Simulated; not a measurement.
**Run report: Zr7RuO16, geometry relaxation (part 1 of 2)**

The run: geometry relaxation of Zr7RuO16 (defect cell, 24 atoms in the cell). Method and program: DFT PBE, scalar-relativistic, plane waves, PAW, spin-polarised.

The structure derives from a Materials Project entry. It belongs to a series of runs on one base structure; here: Ru on a Zr site (a), charge +0, atoms relaxed at the host's cell, started again with a moment of 2 μB.

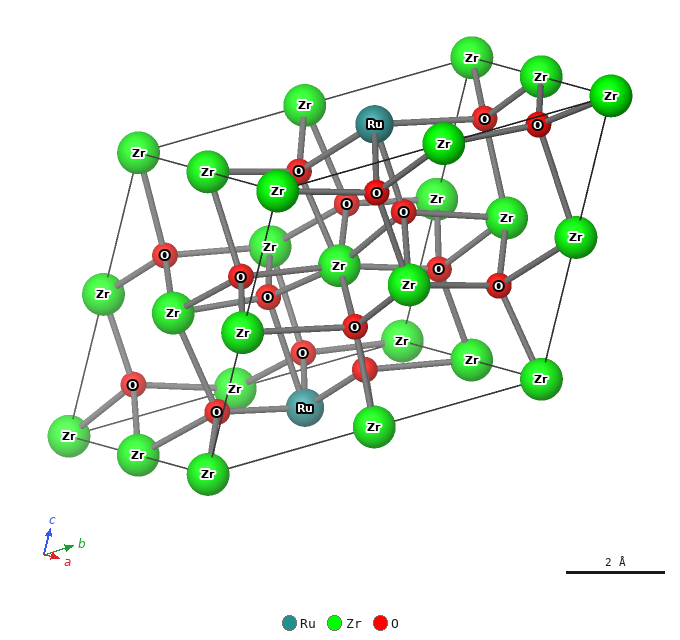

*The starting structure (ball-and-stick view of the cell of the calculation, seen slightly off an axis). An atom can appear more than once, as a periodic image.*

## Input file
```yaml
crystal:
  lattice:
    - [-5.1158283576, -5.1158283576, 0.0]
    - [-5.1158283576, 0.0, -5.1158283576]
    - [0.0, -5.1158283576, -5.1158283576]
  atoms:
    - { symbol: Ru, position: [0.500598822, 0.4997940982, 0.0002822978], spin: 2.0 }
    - { symbol: Zr, position: [1.000944236, 0.4990148093, -0.0001728927] }
    - { symbol: Zr, position: [0.4993445739, 1.0004619212, -6.96168e-05] }
    - { symbol: Zr, position: [1.0008587126, 1.0005231103, -0.0001449846] }
    - { symbol: Zr, position: [0.4991559203, 0.4989364265, 0.5014995976] }
    - { symbol: Zr, position: [1.0007922408, 0.4990647404, 0.5012301767] }
    - { symbol: Zr, position: [0.4992266294, 1.0006269324, 0.5014009793] }
    - { symbol: Zr, position: [1.0001878045, 0.9997860517, 0.5004971351] }
    - { symbol: O, position: [0.360392907, 0.360734478, 0.4181937437] }
    - { symbol: O, position: [0.8582963095, 0.4258941604, 0.3586574464] }
    - { symbol: O, position: [0.4258651496, 0.8581313078, 0.3582898932] }
    - { symbol: O, position: [0.8581177815, 0.857278958, 0.3588322568] }
    - { symbol: O, position: [0.3611154785, 0.3601443077, 0.8618067659] }
    - { symbol: O, position: [0.9160280223, 0.3614854035, 0.8614738606] }
    - { symbol: O, position: [0.3614105112, 0.9167673597, 0.8617119005] }
    - { symbol: O, position: [0.8575517323, 0.8577996544, 0.9269496924] }
    - { symbol: O, position: [0.1131224306, 0.1138735589, 0.15897199] }
    - { symbol: O, position: [0.6109402614, 0.1676197036, 0.1116789184] }
    - { symbol: O, position: [0.1681828837, 0.6106739724, 0.1107446235] }
    - { symbol: O, position: [0.6107272759, 0.6100987724, 0.111920981] }
    - { symbol: O, position: [0.1138854747, 0.1130286153, 0.6151068643] }
    - { symbol: O, position: [0.6587078543, 0.1139595495, 0.6137677154] }
    - { symbol: O, position: [0.1141677403, 0.658266536, 0.614806968] }
    - { symbol: O, position: [0.6100846379, 0.6107364282, 0.6682602364] }
  host:
    lattice:
      - [0.0, 2.5579141788, 2.5579141788]
      - [2.5579141788, 0.0, 2.5579141788]
      - [2.5579141788, 2.5579141788, 0.0]
    atoms:
      - { symbol: Zr, position: [0.0, 0.0, 0.0] }
      - { symbol: O, position: [0.25, 0.25, 0.25] }
      - { symbol: O, position: [0.75, 0.75, 0.75] }
basis:
  ecutwfc: 420
  xc_grid: 2
kpoints:
  mp_grid: { grid: [2, 2, 2], shift: [0.0, 0.0, 0.0] }
hamiltonian:
  xc: pbe
scf:
  occupations: { method: gaussian, width: 0.01 }
output:
  forces: true
  stress: false
  eigenvalues: true
  populations: true
  charged_corrections:
    defect_position: [0.5, 0.5, 0.0]
    epsilon: [[48.3206, 0.0, 0.0], [0.0, 48.3206, 0.0], [0.0, 0.0, 48.3206]]
  write_density: true
  write_potential: true
  elf: true
  volumetric_format: npy
magnetization:
  spin_polarized: true
relax:
  adjacent_minimum: "off"
  f_tol: 0.025
  max_steps: 45
```

Run on 4 threads of Intel Xeon (Sapphire Rapids), 192 GiB of memory available, shared host.

Run as:
```bash
dft run input.yaml --threads 4 --pin off --max-ram 10240MiB --backend cpu --events-out ev --progress --plain --runs-dir out
```

## Log
```
Engine: dft, x86_64-unknown-linux-gnu
Pseudopotentials: kind: paw
Pseudopotential: Ru, paw, valence charge 16, recommended cutoff 420 eV (normal), Ru.paw
Pseudopotential: Zr, paw, valence charge 12, recommended cutoff 420 eV (normal), Zr.paw
Pseudopotential: O, paw, valence charge 6, recommended cutoff 420 eV (normal), O.paw
Functional definition: PBE
  parameter kappa = 0.804
  parameter beta = 0.06672455060314922
  exchange = pbe_x(kappa = kappa, mu = beta*pi^2/3)
  correlation = pbe_c(beta = beta)
Crystal: 24 atoms, lattice volume = 267.780 Å³
Basis set: ecut = 420 eV, 5209 PW (Γ), exchange–correlation on 100×100×100 points (8 copies of the dense FFT grid, shifted against one another)
Bands: 123, of which v1, the nominal top of the filled ones, is band 98 counted from 1 (97 counted from 0)
Symmetry: 1 space group operations
Space group: P1 (ITA 1), of the structure as read, at distance tolerance 6.4e-5 Å
Magnetic group: BNS 1.1 (UNI 1), of the structure as read, at distance tolerance 6.4e-5 Å
k-points: 8
Non-local potential: Ru, projectors of the file, l = 0: 3, l = 1: 2, l = 2: 2, l = 3: 1
Non-local potential: Zr, projectors of the file, l = 0: 3, l = 1: 2, l = 2: 2, l = 3: 2
Non-local potential: O, projectors of the file, l = 0: 2, l = 1: 2, l = 2: 1
PAW form: soft (Blöchl's): semilocal exchange-correlation on the pseudo side does not see the compensation charge
PAW one-centre angular grid: Ru, 590 points (default); XC on 64 Gauss nodes
PAW one-centre angular grid: Zr, 590 points (default); XC on 64 Gauss nodes
PAW one-centre angular grid: O, 110 points (default); XC on 64 Gauss nodes
Initial density: superposition of atomic densities (chi_scale 0.1, normalization cell, long waves kept (reshape's long-wave potential 0.09 eV rms))
Starting moments: Σ|m| = 2 μB on 1 of 24 sites
Initial wavefunctions: pseudopotential atomic-orbital guess
Functional: x = pbe(κ = 0.804, μ = 0.2195149727645171), c = pbe(β = 0.06672455060314922)
SCF iter   1: F=—  HF=-44278.284281 eV  |F-HF|=—  |Δ(HF+E_count)|=         —  Δρ=4.60e-2 (↑4.60e-2 ↓3.51e-2)  dr2=2.75e1  dr2_m=2.44e-1  M=0.763 μB ∫|m|=1.640 μB  β_m=0.30  ethr=3.10e-3  ⟨swp⟩=5.7  Hψ=6205  notcnv=0  defer=82
Mixer restart at iter 1: flushing history
preconditioner: auto → Kerker (q_TF=auto, 2.590 Å⁻¹)  [metal: Δε(μ)=0.013 eV  Ē_g=11.022 eV  σ=0.010 eV  W_gap=0.48  n_scr=64 (ndim 8)  ℏωp=26.1 eV  f_vac=0.000  D(μ)=54.63/eV (n_scr^D=964)]
spin=Collinear: Kerker preconditioning applied to the charge; magnetization (m = ρ↑ − ρ↓) channel mixes plain (no charge-response kernel on spin).
SCF iter   2: F=—  HF=-44278.045116 eV  |F-HF|=—  |Δ(HF+E_count)|=   2.39e-1  Δρ=3.19e-2 (↑3.19e-2 ↓2.45e-2)  dr2=1.26e1  dr2_m=1.65e-1  M=0.750 μB ∫|m|=1.327 μB  β_m=0.55  ethr=3.10e-3  ⟨swp⟩=2.0  Hψ=2412  notcnv=0  defer=266
preconditioner: auto → Resta (q_TF=auto, 2.590 Å⁻¹)  ε∞=6.7  [insulator: Δε(μ)=0.026 eV  Ē_g=10.894 eV  σ=0.010 eV  W_gap=0.54  n_scr=64 (ndim 8)  ℏωp=26.1 eV  f_vac=0.000  D(μ)=52.62/eV (n_scr^D=940)  ε∞_Penn≈6.7]
spin=Collinear: Resta preconditioning applied to the charge; magnetization (m = ρ↑ − ρ↓) channel mixes plain (no charge-response kernel on spin).
SCF iter   3: F=—  HF=-44276.999131 eV  |F-HF|=—  |Δ(HF+E_count)|=    1.05e0  Δρ=1.47e-2 (↑1.29e-2 ↓1.47e-2)  dr2=1.30e0  dr2_m=1.96e-1  M=0.000 μB ∫|m|=0.633 μB  β_m=0.70  ethr=3.10e-3  ⟨swp⟩=3.2  Hψ=2947  notcnv=0  defer=301
SCF iter   4: F=—  HF=-44277.389474 eV  |F-HF|=—  |Δ(HF+E_count)|=   3.90e-1  Δρ=7.62e-3 (↑4.65e-3 ↓7.62e-3)  dr2=3.07e-1  dr2_m=1.58e-2  M=0.000 μB ∫|m|=0.199 μB  β_m=0.67  ethr=6.62e-4  ⟨swp⟩=2.4  Hψ=3540  notcnv=0  defer=298
SCF iter   5: F=—  HF=-44277.414949 eV  |F-HF|=—  |Δ(HF+E_count)|=   2.55e-2  Δρ=3.29e-3 (↑2.68e-3 ↓3.29e-3)  dr2=4.17e-2  dr2_m=7.80e-3  M=0.000 μB ∫|m|=0.094 μB  β_m=0.74  ethr=1.57e-4  ⟨swp⟩=2.0  Hψ=3086  notcnv=0  defer=298
SCF iter   6: F=—  HF=-44277.428765 eV  |F-HF|=—  |Δ(HF+E_count)|=         —  Δρ=1.53e-3 (↑7.07e-4 ↓1.53e-3)  dr2=1.10e-2  dr2_m=1.49e-3  M=0.000 μB ∫|m|=0.044 μB  β_m=0.74  ethr=2.13e-5  ⟨swp⟩=2.1  Hψ=2881  notcnv=0  defer=298
Mixer restart at iter 6: flushing history
SCF iter   7: F=—  HF=-44277.432666 eV  |F-HF|=—  |Δ(HF+E_count)|=   3.90e-3  Δρ=8.93e-4 (↑8.93e-4 ↓5.60e-4)  dr2=4.17e-3  dr2_m=3.59e-4  M=0.000 μB ∫|m|=0.022 μB  β_m=0.80  ethr=5.63e-6  ⟨swp⟩=2.0  Hψ=3182  notcnv=0  defer=298
SCF iter   8: F=—  HF=-44277.434194 eV  |F-HF|=—  |Δ(HF+E_count)|=   1.53e-3  Δρ=5.82e-4 (↑3.68e-4 ↓5.82e-4)  dr2=2.31e-3  dr2_m=7.82e-5  M=0.000 μB ∫|m|=0.011 μB  β_m=0.77  ethr=2.13e-6  ⟨swp⟩=2.0  Hψ=3313  notcnv=0  defer=298
SCF iter   9: F=—  HF=-44277.434849 eV  |F-HF|=—  |Δ(HF+E_count)|=   6.55e-4  Δρ=1.30e-4 (↑1.23e-4 ↓1.30e-4)  dr2=1.70e-4  dr2_m=1.11e-6  M=0.000 μB ∫|m|=0.001 μB  β_m=0.79  ethr=1.18e-6  ⟨swp⟩=2.0  Hψ=2983  notcnv=0  defer=298
SCF iter  10: F=—  HF=-44277.434923 eV  |F-HF|=—  |Δ(HF+E_count)|=   7.38e-5  Δρ=7.99e-5 (↑7.44e-5 ↓7.99e-5)  dr2=5.72e-5  dr2_m=1.21e-6  M=0.000 μB ∫|m|=0.001 μB  β_m=0.75  ethr=8.66e-8  ⟨swp⟩=2.0  Hψ=2940  notcnv=0  defer=298
SCF iter  11: F=—  HF=-44277.434933 eV  |F-HF|=—  |Δ(HF+E_count)|=   1.00e-5  Δρ=2.76e-5 (↑2.76e-5 ↓1.93e-5)  dr2=4.02e-6  dr2_m=4.58e-7  M=0.000 μB ∫|m|=0.001 μB  β_m=0.78  ethr=2.92e-8  ⟨swp⟩=2.0  Hψ=2908  notcnv=0  defer=298
SCF iter  12: F=—  HF=-44277.434936 eV  |F-HF|=—  |Δ(HF+E_count)|=   3.53e-6  Δρ=1.07e-5 (↑1.07e-5 ↓4.53e-6)  dr2=5.71e-7  dr2_m=6.74e-8  M=0.000 μB ∫|m|=0.000 μB  β_m=0.89  ethr=2.05e-9  ⟨swp⟩=2.0  Hψ=2885  notcnv=0  defer=298
SCF iter  13: F=-44277.434936 eV  HF=-44277.434937 eV  |F-HF|=2.17e-7  |Δ(HF+E_count)|=   4.45e-7  Δρ=5.16e-6 (↑3.78e-6 ↓5.16e-6)  dr2=2.62e-7  dr2_m=2.68e-9  M=0.000 μB ∫|m|=0.000 μB  ethr=2.91e-10  ⟨swp⟩=13.9  Hψ=15213  notcnv=0
WARN: the starting moments were not kept: the SCF closed with an absolute magnetisation of 7.9e-5 μB, where they sum to 2 μB in size (1 site). That is at most 0.1 of that sum. Measured as dr2_m measures the in/out step, that magnetisation stands 9.1e-10 eV from none, at or under the dr2_threshold of 1.6e-5 eV: it is no larger than a step whose dr2_m would equal this threshold. The system may hold no moment; this SCF shows only that its start led to no more than that. To try another start: raise the starting moments (crystal.atoms[].spin, magnetization.per_species, magnetization.initial_magnetization, or on a non-collinear deck that types none of these the spinor_matrix: blocks that start its atoms; where the total moment is fixed, keep their sum and leave initial_magnetization as it is; typed ones take the place of any that the run laid by itself, positive ones on a crystal's lanthanoids without a Hubbard term where scf.initial_density.shell_occupations: [] is typed) or, if the notice of its spin-set hold's release reads "site moments contracting" or "site moments show no strong build", lengthen the hold (scf.mixing.spin_hold: { on: { confirm: 4 } }). Each may lead to a state that holds a moment. A second SCF, from the converged charge density, with the starting moments and any scf.initial_density.shell_occupations laid on it anew, would have followed, and was not run: the deck does not ask for one (magnetization.retry_lost_moments is false, the default). To let it run, set magnetization.retry_lost_moments: true and run the deck again, where that key's refused combinations let it; where memory then withholds it, that run's warning says so.
SCF 1 converged in 13 iterations: F = -44277.434936 eV  dr2 = 2.62e-7
  greatest PAW one-centre occupation: 0.997 electrons in one spin orbital (limit 2), on the Ru atom at site 0 (counted from 0), in its partial waves of l = 0
relax step   1: F+E_penalty+E_count = -44277.43493633 eV  Δ(F+E_penalty+E_count) = +0.000e0 eV  max|allowed force component| = 1.482e-2 eV/Å  Δτ_max = 0.0000 Å  (13 SCF iters, dr2 threshold 1.56e-5 eV, accepted)
Initial density: handed on by an earlier stage of this run
Starting moments: Σ|m| = 2 μB on 1 of 24 sites; this step starts from the density that it was given
Initial wavefunctions: those handed on with the density
iter 1 solved again at ethr=3.22e-11 eV; its pass at ethr=3.10e-3 eV (dr2=6.32e-8 eV) is discarded
SCF iter   1: F=—  HF=-44277.434936 eV  |F-HF|=—  |Δ(HF+E_count)|=         —  Δρ=2.82e-6 (↑2.53e-6 ↓2.82e-6)  dr2=6.34e-8  dr2_m=3.04e-9  M=0.000 μB ∫|m|=0.000 μB  β_m=0.65  ethr=3.22e-11  ⟨swp⟩=1.0  Hψ=4672  notcnv=0
preconditioner: auto → Resta (q_TF=auto, 2.590 Å⁻¹)  ε∞=4.6  [insulator: Δε(μ)=1.498 eV  Ē_g=15.814 eV  σ=0.010 eV  W_gap=1.00  n_scr=64 (ndim 8)  ℏωp=29.9 eV  f_vac=0.024  D(μ)=0.00/eV (n_scr^D=0)  ε∞_Penn≈4.6]
spin=Collinear: Resta preconditioning applied to the charge; magnetization (m = ρ↑ − ρ↓) channel mixes plain (no charge-response kernel on spin).
SCF iter   2: F=—  HF=-44277.434936 eV  |F-HF|=—  |Δ(HF+E_count)|=   2.51e-8  Δρ=1.90e-6 (↑1.62e-6 ↓1.90e-6)  dr2=2.69e-8  dr2_m=9.54e-10  M=0.000 μB ∫|m|=0.000 μB  β_m=0.41  ethr=3.22e-11  ⟨swp⟩=2.0  Hψ=3013  notcnv=0
SCF iter   3: F=—  HF=-44277.434936 eV  |F-HF|=—  |Δ(HF+E_count)|=   3.35e-9  Δρ=1.11e-6 (↑6.55e-7 ↓1.11e-6)  dr2=7.69e-9  dr2_m=7.26e-10  M=0.000 μB ∫|m|=0.000 μB  β_m=0.71  ethr=1.37e-11  ⟨swp⟩=2.0  Hψ=2739  notcnv=0
SCF iter   4: F=-44277.434937 eV  HF=-44277.434937 eV  |F-HF|=7.53e-9  |Δ(HF+E_count)|=   2.69e-8  Δρ=6.54e-7 (↑6.54e-7 ↓6.44e-7)  dr2=8.66e-9  dr2_m=8.02e-13  M=0.000 μB ∫|m|=0.000 μB  ethr=3.92e-12  ⟨swp⟩=4.9  Hψ=10684  notcnv=0
the starting moments were not kept: the SCF closed with an absolute magnetisation of 1.0e-6 μB, where they sum to 2 μB in size (1 site). That is at most 0.1 of that sum. Measured as dr2_m measures the in/out step, that magnetisation stands 7.7e-14 eV from none, at or under the dr2_threshold of 1.0e-7 eV: it is no larger than a step whose dr2_m would equal this threshold.
SCF 2 converged in 4 iterations: F = -44277.434937 eV  dr2 = 8.66e-9
relax step   2: F+E_penalty+E_count = -44277.43493651 eV  Δ(F+E_penalty+E_count) = -1.823e-7 eV  max|allowed force component| = 1.484e-2 eV/Å  Δτ_max = 0.0000 Å  (4 SCF iters, accepted)
```

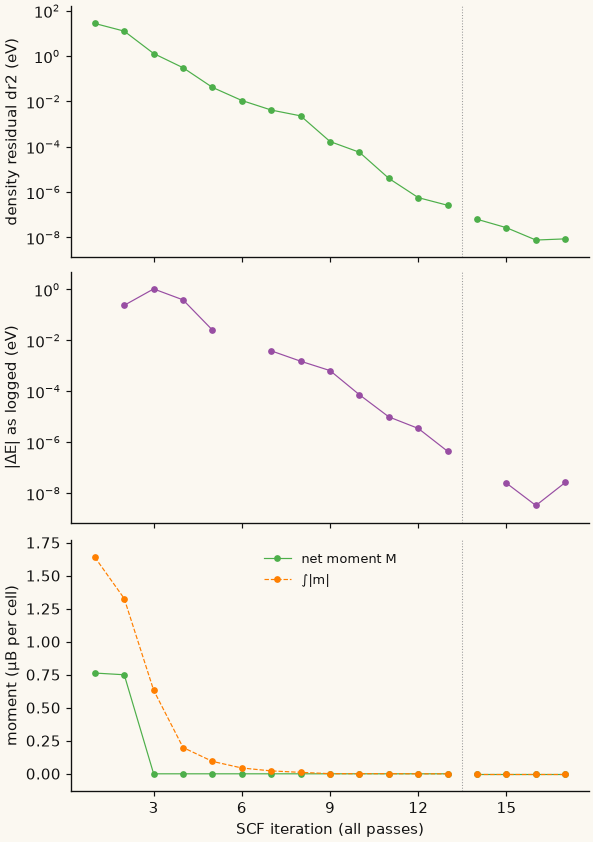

*Convergence of the self-consistent field: density residual dr2, size of the energy change and magnetic moment against the SCF iteration. The dotted lines part the SCF passes of the relaxation: geometry steps, rejected trials and re-solves on a re-selected basis.*

The passes take 13 and 4 iterations. The net moment goes from 0.8 to 0.0 μB per cell, and ∫|m| falls to zero.

```
SCF converged after 4 iterations
Magnetization: 0.0000 μB (98.0000 up, 98.0000 down)
Absolute magnetization: 0.0000 μB (∫|ρ↑−ρ↓|, with the PAW one-centre terms)
Spin contamination: 0.0000 ħ² per cell (⟨S²⟩ above its minimum at these occupations)
Per-site moments (μB) at R_I (Å): [(9.546479835347214e-8, 0.8090580249525141), (-1.4796215622269649e-8, 0.882565074989195), (-1.5367867652779913e-8, 0.8810652535416873), (-1.4906371378579537e-8, 0.8829367329115233), (-1.5267431916147867e-8, 0.8830197927508003), (-1.4821135973079416e-8, 0.8810265860048971), (-1.5104982172258152e-8, 0.8826369158651581), (-3.920353873741029e-9, 0.8320992997902779), (1.843000925239554e-9, 0.8814087794084406), (1.8384553197594498e-8, 0.8810797560462924), (1.8511697804476202e-8, 0.8812762416541237), (1.8514421662391436e-8, 0.8810265860048971), (1.6386960305034782e-9, 0.8815327823107444), (1.1528871035224707e-9, 0.8825534867512982), (1.5281703196653234e-9, 0.8818464509885745), (1.821866138436185e-8, 0.8810652535416873), (6.492584856124754e-9, 0.8322116947365809), (4.808303507256432e-8, 0.8094246836446882), (4.491797338918595e-8, 0.8100119249035351), (4.880583787345512e-8, 0.809176592817541), (6.605683720740662e-9, 0.832271229762417), (6.5905879186112e-9, 0.8320992997902779), (6.426639847840298e-9, 0.8321960835967066), (4.8961798199881876e-8, 0.8090580249525141)]
Free energy (F): -44277.434937 eV
Harris-Foulkes:  -44277.434937 eV  (|F-HF|=7.53e-9)
Internal energy: -44277.434937 eV  (E = F + TS)
E sigma→0 (E₀):  -44277.434937 eV
Fermi energy:    13.730342 eV
--- Per-component energies (eV) ---
  E_band       = -672.631475
  E_kinetic    = 5666.679760
  E_local      = -10595.949829  (includes V_loc(G=0)·N_el)
  E_nonlocal   = 1640.952724
  E_hartree    = 3529.030763
  E_xc         = -2516.788484
  E_vxc        = -3100.540188  (∫ρ·V_xc dr)
  E_paw        = -26658.313281  (= ΣΔE_a)
  E_vpaw       = -1341.877826  (= ΣTr[D̂ρ^β])
  E_aug_tail   = 0.039501  (compensation charges beyond the density's cutoff)
  E_ewald      = -15343.086090
  E_smearing   = -0.000000  (= −TS)
  E_closure    = 0.000000  (closes the sum)
  Σ components = -44277.434937   (vs F -44277.434937, Δ=0.00e0)
--- Forces (eV/Å), atoms counted from 1 ---
  atom   1  Ru     0.00109212    -0.00086935    -0.00100961
  atom   2  Zr     0.00366136     0.00279965    -0.00273100
  atom   3  Zr     0.00019677    -0.00049452     0.00043106
  atom   4  Zr     0.00062853     0.00222614    -0.00023070
  atom   5  Zr    -0.00429135     0.00025875     0.00224912
  atom   6  Zr     0.00158434    -0.00027814    -0.00158931
  atom   7  Zr     0.00030889     0.00053644     0.00213474
  atom   8  Zr     0.00134042    -0.00064432    -0.00296499
  atom   9  O     -0.00530335     0.00097395     0.00421334
  atom  10  O      0.01095070    -0.00848082     0.01010164
  atom  11  O      0.01057865     0.00782458    -0.01038131
  atom  12  O     -0.01204574    -0.00730810    -0.01038615
  atom  13  O     -0.00448452    -0.00009792    -0.00475900
  atom  14  O      0.00039447    -0.00542648     0.00137229
  atom  15  O      0.00469130    -0.00002175     0.00169077
  atom  16  O     -0.01187494     0.00749098     0.01174261
  atom  17  O      0.00314317    -0.00967210    -0.00504235
  atom  18  O      0.01454539    -0.00716988     0.01369621
  atom  19  O      0.01371243     0.00932835    -0.01483923
  atom  20  O     -0.01230177    -0.00834861    -0.01069540
  atom  21  O      0.00284851     0.00986826     0.00596247
  atom  22  O     -0.00222305    -0.01003965     0.00375440
  atom  23  O     -0.00270851     0.01020810    -0.00369239
  atom  24  O     -0.01443874     0.00733519     0.01097009
  max |Σ_I F_I| component: 5.07e-6 eV/Å
--- Band table (eV; the first three rows and the last of 16) ---
  k-point 0 ↑: bands = ["-60.3876", "-36.3227", "-36.2952", "-36.2931", "-36.2868", "-36.2793", "-36.2741", "-35.9908", "-30.3773", "-30.3738", "-30.3646", "-14.8615", "-14.8469", "-14.8453", "-14.8443", "-14.6552", "-14.6540", "-14.6531", "-14.3514", "-14.3486", "-14.3478", "-14.2454", "-14.2448", "-14.2428", "-14.2377", "-14.2357", "-14.2351", "-14.2174", "-14.2131", "-14.1325", "-14.1324", "-14.1316", "-6.4482", "-5.5081", "-5.4852", "-5.4850", "-5.4806", "-5.0926", "-5.0925", "-5.0858", "-4.5540", "-4.5534", "-4.5528", "-4.4000", "-4.3997", "-4.3982", "-4.3279", "-4.1404", "5.9850", "5.9862", "6.0309", "6.5042", "6.5050", "6.5076", "7.2468", "7.2484", "7.2535", "7.4448", "7.4483", "7.4507", "7.5950", "7.6009", "8.3363", "8.3371", "8.3403", "8.6571", "8.6574", "8.6583", "8.7264", "8.8185", "8.8201", "8.8251", "9.0470", "9.2838", "9.2879", "9.2893", "9.8086", "9.8136", "9.8370", "9.8383", "9.8428", "10.0422", "10.0466", "10.0480", "10.1807", "10.1859", "10.1875", "10.3053", "10.3171", "10.3203", "10.6051", "10.6056", "10.7158", "11.1808", "11.1842", "11.1847", "12.8017", "12.8073", "14.4796", "14.4895", "14.4978", "15.4073", "15.4074", "15.6810", "15.6837", "15.6854", "16.0430", "16.0477", "16.1886", "16.1916", "16.2000", "16.3217", "16.3256", "16.4309", "16.7723", "17.5487", "17.5542", "17.5557", "17.7868", "18.0569", "18.0594", "18.0610", "18.2594"]
```

The PBE relaxation behind this (24 atoms in its input) took 33 s of wall time on 4 threads of Intel Xeon Platinum 8488C (Sapphire Rapids). The machine was shared, and the program was a development build.
